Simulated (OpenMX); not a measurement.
# Pd (Fm-3m) in OpenMX: reference runs

How does Pd come out in PBE? The cell is run as given and disturbed, then over a range of volumes.

Program: OpenMX 3.8.5. These are calculated values, not measurements. Logs are shortened: lines on timing, memory, paths and dates and some standing lists are left out, and cuts for length are marked.

### 1 Starting point

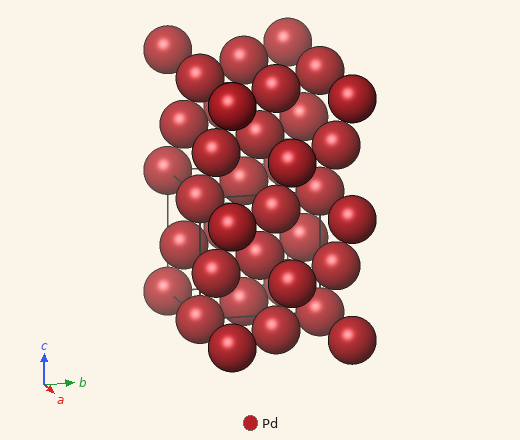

The structure, seen slightly off an axis (palladium red).

### 2 Single point, PBE

The input, Pd.dat:

```
System.CurrrentDirectory             ./
System.Name                          Pd
DATA.PATH                            ./DFT_DATA13
level.of.stdout                      1
level.of.fileout                     0
Species.Number                       1
<Definition.of.Atomic.Species
  Pd  Pd7.0-s3p2d2           Pd_PBE13
Definition.of.Atomic.Species>

Atoms.Number                         1
Atoms.SpeciesAndCoordinates.Unit     FRAC
<Atoms.SpeciesAndCoordinates
    1  Pd    0.0000000000    0.0000000000    0.0000000000   8.000  8.000
Atoms.SpeciesAndCoordinates>

Atoms.UnitVectors.Unit               Ang
<Atoms.UnitVectors
     0.0000000000    1.9465000000    1.9465000000
     1.9465000000    0.0000000000    1.9465000000
     1.9465000000    1.9465000000    0.0000000000
Atoms.UnitVectors>

scf.XcType                           GGA-PBE
scf.SpinPolarization                 off
scf.ElectronicTemperature            580.226
scf.energycutoff                     400.0
scf.maxIter                          100
scf.EigenvalueSolver                 band
scf.Kgrid                            13 13 13
scf.Mixing.Type                      rmm-diisk
scf.Init.Mixing.Weight               0.05
scf.Min.Mixing.Weight                0.001
scf.Max.Mixing.Weight                0.3
scf.Mixing.History                   25
scf.Mixing.StartPulay                8
scf.criterion                        1.0e-8
scf.stress.tensor                    on
MD.Type                              nomd
```

Potentials or basis: OpenMX 2013 PBE set, Pd7.0-s3p2d2, grid cutoff 400 Ry.

Run with:

```console
openmx Pd.dat -nt 1 > Pd.std
```

Pd.out:

```text
Required cutoff energy (Ryd) for 3D-grids = 400.0000
      Used cutoff energy (Ryd) for 3D-grids = 398.8247, 398.8247, 398.8247
  Num. of grids of a-, b-, and c-axes = 27, 27, 27

  Num.Grid1.    27
  Num.Grid2.    27
  Num.Grid3.    27

  Cell_Volume =     99.538187219313 (Bohr^3)
  GridVol     =      0.005057063823 (Bohr^3)
  Cell vectors (bohr) of the grid cell (gtv)
    gtv_a =  0.000000000000,  0.136235245806,  0.136235245806
    gtv_b =  0.136235245806,  0.000000000000,  0.136235245806
    gtv_c =  0.136235245806,  0.136235245806,  0.000000000000
    |gtv_a| =  0.192665732292
    |gtv_b| =  0.192665732292
    |gtv_c| =  0.192665732292

***********************************************************

***********************************************************
                  SCF history at MD= 1
***********************************************************

   SCF=   1  NormRD=  1.000000000000  Uele= -14.798933498034
   SCF=   2  NormRD=  0.662617608010  Uele= -14.857611460930
   SCF=   3  NormRD=  0.530900012311  Uele= -14.944542710976
   SCF=   4  NormRD=  0.255387709138  Uele= -15.136296923060
   SCF=   5  NormRD=  0.135417340755  Uele= -15.229756931993
   SCF=   6  NormRD=  0.090512475490  Uele= -15.256839340048
   SCF=   7  NormRD=  0.062739020288  Uele= -15.265877537304
   SCF=   8  NormRD=  0.043557530356  Uele= -15.269636210727
   SCF=   9  NormRD=  0.002443417832  Uele= -15.273738363150
   SCF=  10  NormRD=  0.000370392852  Uele= -15.275487472271
   SCF=  11  NormRD=  0.000005833878  Uele= -15.275369170843
   SCF=  12  NormRD=  0.000001771618  Uele= -15.275373606038
   SCF=  13  NormRD=  0.000000585546  Uele= -15.275373192346
   SCF=  14  NormRD=  0.000000083016  Uele= -15.275372861458
   SCF=  15  NormRD=  0.000000007929  Uele= -15.275372811990
   SCF=  16  NormRD=  0.000000000987  Uele= -15.275372807427

***********************************************************
        Total energy (Hartree) at MD = 1
***********************************************************

  Uele.        -15.275372807427

  Ukin.         42.548779251051
  UH0.       -1762.609047591914
  UH1.           0.004336325259
  Una.         -34.591429023667
  Unl.          -8.021818984478
  Uxc0.         -7.570714524066
  Uxc1.         -7.570714524066
  Ucore.      1679.127361222869
  Uhub.          0.000000000000
  Ucs.           0.000000000000
  Uzs.           0.000000000000
  Uzo.           0.000000000000
  Uef.           0.000000000000
  UvdW           0.000000000000
  Utot.        -98.683247849013

  Note:
[... 19 lines left out ...]
  (see also PRB 72, 045121(2005) for the energy contributions)

  Chemical potential (Hartree)      -0.208569882410

***********************************************************
           Eigenvalues (Hartree) of SCF KS-eq.
***********************************************************

   Chemical Potential (Hatree) =  -0.20856988240961
   Number of States            =  16.00000000000001
   Eigenvalues
              Up-spin           Down-spin

   kloop=0
   k1=  -0.46154 k2=  -0.46154 k3=  -0.46154

    1   -2.04466742706457  -2.04466742706457
    2   -2.03237704948519  -2.03237704948519
    3   -2.03237703189494  -2.03237703189494
    4   -0.40504378052042  -0.40504378052042
    5   -0.31545505630887  -0.31545505630887
    6   -0.31545500490460  -0.31545500490460
    7   -0.21231429995473  -0.21231429995473
    8   -0.21231411845334  -0.21231411845334
    9   -0.18033480009787  -0.18033480009787
   10    0.07119942489999   0.07119942489999
   11    0.12387638771522   0.12387638771522
   12    0.74375565153919   0.74375565153919
   13    0.74375711171441   0.74375711171441
   14    1.16568833445780   1.16568833445780
   15    1.61101962855819   1.61101962855819
   [... 4 higher levels ...]

   kloop=1
   k1=  -0.46154 k2=  -0.46154 k3=  -0.38461

    1   -2.04427891816264  -2.04427891816264
    2   -2.03292066346542  -2.03292066346542
    3   -2.03274875315759  -2.03274875315759
    4   -0.39904640297178  -0.39904640297178
    5   -0.31888134118087  -0.31888134118087
    6   -0.30943997420076  -0.30943997420076
    7   -0.25083959752728  -0.25083959752728
    8   -0.21090149382779  -0.21090149382779
    9   -0.15805148929944  -0.15805148929944
   10    0.09348648957723   0.09348648957723
   11    0.15355244833393   0.15355244833393
   12    0.68339058071758   0.68339058071758
   13    0.70775307844449   0.70775307844449
   14    1.19746834728731   1.19746834728731
   15    1.28183099681895   1.28183099681895
   [... 4 higher levels ...]

   [... 1096 further k-points ...]

   kloop=1098
   k1=   0.00000 k2=  -0.00000 k3=   0.00000

    1   -2.03116440485508  -2.03116440485508
    2   -2.03106872081968  -2.03106872081968
    3   -2.03106870933929  -2.03106870933929
    4   -0.47142950444294  -0.47142950444294
    5   -0.31381489655440  -0.31381489655440
    6   -0.31323382654679  -0.31323382654679
    7   -0.31323375885092  -0.31323375885092
    8   -0.25408498563632  -0.25408498563632
    9   -0.25408492029916  -0.25408492029916
   10    0.45246053662120   0.45246053662120
   11    0.94813669419826   0.94813669419826
   12    0.94813671475716   0.94813671475716
   13    0.94843160353327   0.94843160353327
   14    1.49377241662116   1.49377241662116
   15    1.81689548837637   1.81689548837637
   [... 4 higher levels ...]

***********************************************************
                   Mulliken populations
***********************************************************

  Total spin moment (muB)   0.000000000

                    Up spin      Down spin     Sum           Diff
      1   Pd      8.000000000  8.000000000  16.000000000   0.000000000

 Sum of MulP: up   =     8.00000 down          =     8.00000
              total=    16.00000 ideal(neutral)=    16.00000

  Decomposed Mulliken populations

    1   Pd          Up spin      Down spin     Sum           Diff
            multiple
  s           0    0.287180639  0.287180639   0.574361279   0.000000000
   sum over m      0.287180639  0.287180639   0.574361279   0.000000000
  s           1   -0.016033017 -0.016033017  -0.032066034   0.000000000
   sum over m     -0.016033017 -0.016033017  -0.032066034   0.000000000
  s           2    0.001496986  0.001496986   0.002993971   0.000000000
   sum over m      0.001496986  0.001496986   0.002993971   0.000000000
   sum over m+mul  0.272644608  0.272644608   0.545289216   0.000000000
  px          0    0.996297530  0.996297530   1.992595059   0.000000000
  py          0    0.996297529  0.996297529   1.992595058   0.000000000
  pz          0    0.996297528  0.996297528   1.992595056   0.000000000
   sum over m      2.988892586  2.988892586   5.977785173   0.000000000
  px          1    0.091750629  0.091750629   0.183501258   0.000000000
  py          1    0.091750374  0.091750374   0.183500747   0.000000000
  pz          1    0.091750409  0.091750409   0.183500817   0.000000000
   sum over m      0.275251411  0.275251411   0.550502822   0.000000000
   sum over m+mul  3.264143997  3.264143997   6.528287995   0.000000000
  d3z^2-r^2   0    0.934915261  0.934915261   1.869830522   0.000000000
  dx^2-y^2    0    0.934915641  0.934915641   1.869831283   0.000000000
  dxy         0    0.882367456  0.882367456   1.764734911   0.000000000
  dxz         0    0.882367756  0.882367756   1.764735513   0.000000000
  dyz         0    0.882368099  0.882368099   1.764736198   0.000000000
   sum over m      4.516934214  4.516934214   9.033868427   0.000000000
  d3z^2-r^2   1   -0.005666763 -0.005666763  -0.011333527   0.000000000
  dx^2-y^2    1   -0.005666819 -0.005666819  -0.011333637   0.000000000
  dxy         1   -0.014129740 -0.014129740  -0.028259479   0.000000000
  dxz         1   -0.014129740 -0.014129740  -0.028259479   0.000000000
  dyz         1   -0.014129758 -0.014129758  -0.028259517   0.000000000
   sum over m     -0.053722819 -0.053722819  -0.107445639   0.000000000
   sum over m+mul  4.463211394  4.463211394   8.926422789   0.000000000

***********************************************************
       xyz-coordinates (Ang) and forces (Hartree/Bohr)
***********************************************************

<coordinates.forces
  1
    1    Pd     0.00000   0.00000   0.00000  -0.000000000000 -0.000000000000  0.000000000000
coordinates.forces>

***********************************************************
       Fractional coordinates of the final structure
***********************************************************

     1     Pd     0.00000000000000   0.00000000000000   0.00000000000000
```

Wall time 73 s (1 thread of Arm Neoverse V1, shared host); peak memory 0.46 GiB.

Results:

```yaml
Free_energy: -2685.3254 eV
Pressure: 12.3 GPa
Band_gap_on_the_k_mesh: none (metal or under the smearing width)
```

Caveat: the basis of atomic orbitals isn't converged, which shifts pressures, moduli and gaps.

### 3 Single point, PBE (cell strained at random at fixed volume)

Pd.dat, as its differences from that of step 2:

```diff
@@ -13,3 +13,3 @@
 <Atoms.SpeciesAndCoordinates
-    1  Pd    0.0000000000    0.0000000000    0.0000000000   8.000  8.000
+    1  Pd    0.0238370000   -0.0169870000   -0.0029670000   8.000  8.000
 Atoms.SpeciesAndCoordinates>
@@ -18,5 +18,5 @@
 <Atoms.UnitVectors
-     0.0000000000    1.9465000000    1.9465000000
-     1.9465000000    0.0000000000    1.9465000000
-     1.9465000000    1.9465000000    0.0000000000
+    -0.0111260000    1.9552170000    1.9418620000
+     1.9710740000    0.0063410000    1.9243950000
+     1.9644410000    1.9311180000    0.0129730000
 Atoms.UnitVectors>
```

Potentials or basis: OpenMX 2013 PBE set, Pd7.0-s3p2d2, grid cutoff 400 Ry.

Run with:

```console
openmx Pd.dat -nt 1 > Pd.std
```

It took 71 s on 1 thread of Arm Neoverse V1, shared host; peak memory 0.46 GiB.

The run converged. Its results:

```yaml
Free_energy: -2685.3232 eV
Pressure: 12.4 GPa
Band_gap_on_the_k_mesh: none (metal or under the smearing width)
```

Caveat: the basis of atomic orbitals isn't converged, which shifts pressures, moduli and gaps.

### 4 Single point, PBE, 14.46 Å³/atom (volume scaled by 0.98)

Pd.dat, as its differences from that of step 3:

```diff
@@ -13,3 +13,3 @@
 <Atoms.SpeciesAndCoordinates
-    1  Pd    0.0238370000   -0.0169870000   -0.0029670000   8.000  8.000
+    1  Pd    0.0000000000    0.0000000000    0.0000000000   8.000  8.000
 Atoms.SpeciesAndCoordinates>
@@ -18,5 +18,5 @@
 <Atoms.UnitVectors
-    -0.0111260000    1.9552170000    1.9418620000
-     1.9710740000    0.0063410000    1.9243950000
-     1.9644410000    1.9311180000    0.0129730000
+     0.0000000000    1.9334358480    1.9334358480
+     1.9334358480    0.0000000000    1.9334358480
+     1.9334358480    1.9334358480    0.0000000000
 Atoms.UnitVectors>
@@ -26,3 +26,2 @@
 scf.ElectronicTemperature            580.226
-scf.energycutoff                     400.0
 scf.maxIter                          100
@@ -37,3 +36,4 @@
 scf.criterion                        1.0e-8
-scf.stress.tensor                    on
 MD.Type                              nomd
+scf.Ngrid                            27 27 27
+scf.energycutoff                     400.0
```

Potentials or basis: OpenMX 2013 PBE set, Pd7.0-s3p2d2, fixed grid of 27 × 27 × 27 points.

Run with:

```console
openmx Pd.dat -nt 1 > Pd.std
```

Pd.out:

```text
Required cutoff energy (Ryd) for 3D-grids = 404.2326
      Used cutoff energy (Ryd) for 3D-grids = 404.2326, 404.2326, 404.2326
  Num. of grids of a-, b-, and c-axes = 27, 27, 27

  Num.Grid1.    27
  Num.Grid2.    27
  Num.Grid3.    27

  Cell_Volume =     97.547423477917 (Bohr^3)
  GridVol     =      0.004955922546 (Bohr^3)
  Cell vectors (bohr) of the grid cell (gtv)
    gtv_a =  0.000000000000,  0.135320887749,  0.135320887749
    gtv_b =  0.135320887749,  0.000000000000,  0.135320887749
    gtv_c =  0.135320887749,  0.135320887749,  0.000000000000
    |gtv_a| =  0.191372634727
    |gtv_b| =  0.191372634727
    |gtv_c| =  0.191372634727

***********************************************************

***********************************************************
                  SCF history at MD= 1
***********************************************************

   SCF=   1  NormRD=  1.000000000000  Uele= -14.828659940398
   SCF=   2  NormRD=  0.670396974065  Uele= -14.886644056390
   SCF=   3  NormRD=  0.535159016272  Uele= -14.974193876929
   SCF=   4  NormRD=  0.259285315578  Uele= -15.163919727651
   SCF=   5  NormRD=  0.138019201493  Uele= -15.256482554610
   SCF=   6  NormRD=  0.092031688447  Uele= -15.283866999127
   SCF=   7  NormRD=  0.063748214454  Uele= -15.293095621675
   SCF=   8  NormRD=  0.044254304942  Uele= -15.296924073018
   SCF=   9  NormRD=  0.002551482136  Uele= -15.300975894832
   SCF=  10  NormRD=  0.000354774291  Uele= -15.302760831654
   SCF=  11  NormRD=  0.000005655092  Uele= -15.302651846209
   SCF=  12  NormRD=  0.000001790830  Uele= -15.302656009622
   SCF=  13  NormRD=  0.000000551578  Uele= -15.302655641865
   SCF=  14  NormRD=  0.000000073780  Uele= -15.302655334330
   SCF=  15  NormRD=  0.000000005590  Uele= -15.302655290440
   SCF=  16  NormRD=  0.000000000597  Uele= -15.302655287235

***********************************************************
        Total energy (Hartree) at MD = 1
***********************************************************

  Uele.        -15.302655287235

  Ukin.         42.564743258958
  UH0.       -1773.927303481363
  UH1.           0.004363450947
  Una.         -34.629862071378
[... 87 lines left out ...]
   kloop=1098
   k1=   0.00000 k2=  -0.00000 k3=   0.00000

    1   -2.03182557614101  -2.03182557614101
    2   -2.03173345774989  -2.03173345774989
    3   -2.03173344772792  -2.03173344772792
    4   -0.47626321550406  -0.47626321550406
    5   -0.31617748335295  -0.31617748335295
    6   -0.31560728255749  -0.31560728255749
    7   -0.31560721381883  -0.31560721381883
    8   -0.25443119905107  -0.25443119905107
    9   -0.25443113645682  -0.25443113645682
   10    0.44341171092790   0.44341171092790
   11    0.97302797149761   0.97302797149761
   12    0.97302798359598   0.97302798359598
   13    0.97331440568839   0.97331440568839
   14    1.50920387267341   1.50920387267341
   15    1.78503030332002   1.78503030332002
   [... 4 higher levels ...]

***********************************************************
                   Mulliken populations
***********************************************************

  Total spin moment (muB)   0.000000000

                    Up spin      Down spin     Sum           Diff
      1   Pd      8.000000000  8.000000000  16.000000000   0.000000000

 Sum of MulP: up   =     8.00000 down          =     8.00000
              total=    16.00000 ideal(neutral)=    16.00000

  Decomposed Mulliken populations

    1   Pd          Up spin      Down spin     Sum           Diff
            multiple
  s           0    0.286522651  0.286522651   0.573045303   0.000000000
   sum over m      0.286522651  0.286522651   0.573045303   0.000000000
  s           1   -0.016230558 -0.016230558  -0.032461116   0.000000000
   sum over m     -0.016230558 -0.016230558  -0.032461116   0.000000000
  s           2    0.001871110  0.001871110   0.003742220   0.000000000
   sum over m      0.001871110  0.001871110   0.003742220   0.000000000
   sum over m+mul  0.272163203  0.272163203   0.544326406   0.000000000
  px          0    0.996178465  0.996178465   1.992356930   0.000000000
  py          0    0.996178464  0.996178464   1.992356928   0.000000000
  pz          0    0.996178458  0.996178458   1.992356916   0.000000000
   sum over m      2.988535387  2.988535387   5.977070774   0.000000000
  px          1    0.093058833  0.093058833   0.186117667   0.000000000
  py          1    0.093058578  0.093058578   0.186117155   0.000000000
  pz          1    0.093058600  0.093058600   0.186117200   0.000000000
   sum over m      0.279176011  0.279176011   0.558352022   0.000000000
   sum over m+mul  3.267711398  3.267711398   6.535422795   0.000000000
  d3z^2-r^2   0    0.934584571  0.934584571   1.869169143   0.000000000
  dx^2-y^2    0    0.934584981  0.934584981   1.869169962   0.000000000
  dxy         0    0.881704780  0.881704780   1.763409560   0.000000000
  dxz         0    0.881705090  0.881705090   1.763410180   0.000000000
  dyz         0    0.881705435  0.881705435   1.763410871   0.000000000
   sum over m      4.514284858  4.514284858   9.028569715   0.000000000
  d3z^2-r^2   1   -0.005627219 -0.005627219  -0.011254439   0.000000000
  dx^2-y^2    1   -0.005627244 -0.005627244  -0.011254487   0.000000000
  dxy         1   -0.014301656 -0.014301656  -0.028603312   0.000000000
  dxz         1   -0.014301662 -0.014301662  -0.028603324   0.000000000
  dyz         1   -0.014301677 -0.014301677  -0.028603355   0.000000000
   sum over m     -0.054159458 -0.054159458  -0.108318917   0.000000000
   sum over m+mul  4.460125399  4.460125399   8.920250799   0.000000000

***********************************************************
       xyz-coordinates (Ang) and forces (Hartree/Bohr)
***********************************************************

<coordinates.forces
  1
    1    Pd     0.00000   0.00000   0.00000   0.000000000000 -0.000000000000  0.000000000000
coordinates.forces>

***********************************************************
       Fractional coordinates of the final structure
***********************************************************

     1     Pd     0.00000000000000   0.00000000000000   0.00000000000000
```

Pd.std:

```text
*******************************************************
 Welcome to OpenMX   Ver. 3.8.5
 Copyright (C), 2002-2014, T. Ozaki
 OpenMX comes with ABSOLUTELY NO WARRANTY.
 This is free software, and you are welcome to
 redistribute it under the constitution of the GNU-GPL.
*******************************************************
[... 190 lines left out ...]
  Uzs   =       0.000000000000
  Uzo   =       0.000000000000
  Uef   =       0.000000000000
  UvdW  =       0.000000000000
  Utot  =     -98.682274987480

*******************************************************
             MD or geometry opt. at MD = 1
*******************************************************

outputting data on grids to files...

The calculation was normally finished.
```

It took 68 s on 1 thread of Arm Neoverse V1, shared host; peak memory 0.47 GiB.

Results:

| Property | Result |
| --- | --- |
| Free energy | -2685.2986 eV |
| Band gap on the k mesh | none (metal or under the smearing width) |

Caveat: the basis of atomic orbitals isn't converged, which shifts pressures, moduli and gaps.

### 5 Single point, PBE, 15.05 Å³/atom (volume scaled by 1.02)

Pd.dat, as its differences from that of step 4:

```diff
@@ -18,5 +18,5 @@
 <Atoms.UnitVectors
-     0.0000000000    1.9334358480    1.9334358480
-     1.9334358480    0.0000000000    1.9334358480
-     1.9334358480    1.9334358480    0.0000000000
+     0.0000000000    1.9593911042    1.9593911042
+     1.9593911042    0.0000000000    1.9593911042
+     1.9593911042    1.9593911042    0.0000000000
 Atoms.UnitVectors>
```

Run with:

```console
openmx Pd.dat -nt 1 > Pd.std
```

Wall time 66 s (1 thread of Arm Neoverse V1, shared host); peak memory 0.46 GiB.

The run converged. Its results:

```
Free energy            : -2685.3441 eV
Band gap on the k mesh : none (metal or under the smearing width)
```

Caveat: the basis of atomic orbitals isn't converged, which shifts pressures, moduli and gaps.

(Part 1 of 2 ends here.)
